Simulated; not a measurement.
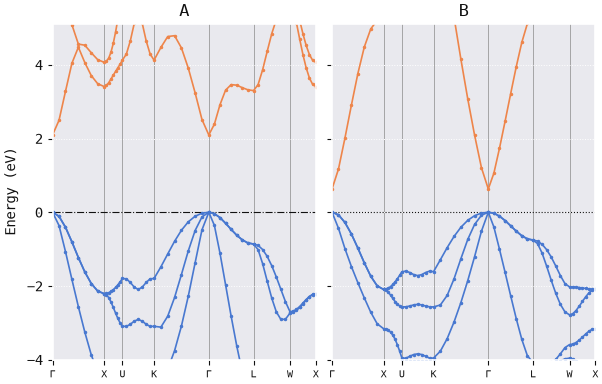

Band structures of two compounds with space group F-43m and 2 atoms in the cell that differ in one element, each in its own cell. Zero is the valence-band top, or the Fermi level for a metal. DFT, PBE, PAW with the program's default frozen-core files, scalar-relativistic, no spin polarisation.

Which panel is which compound? They are ZnO and ZnS.

Answer. A is ZnS; B is ZnO. Gaps along the path: ZnO 0.63 eV (direct), at 12.4 Å³ per atom; ZnS 2.10 eV (direct), at 19.8 Å³ per atom. Going from O to the heavier S widens the gap by 1.47 eV.

Of two timed runs behind this (inputs of 2 atoms), the shorter needed 16 s of wall time and the longer 21 s, on one thread (processor not recorded). The program was a development build.
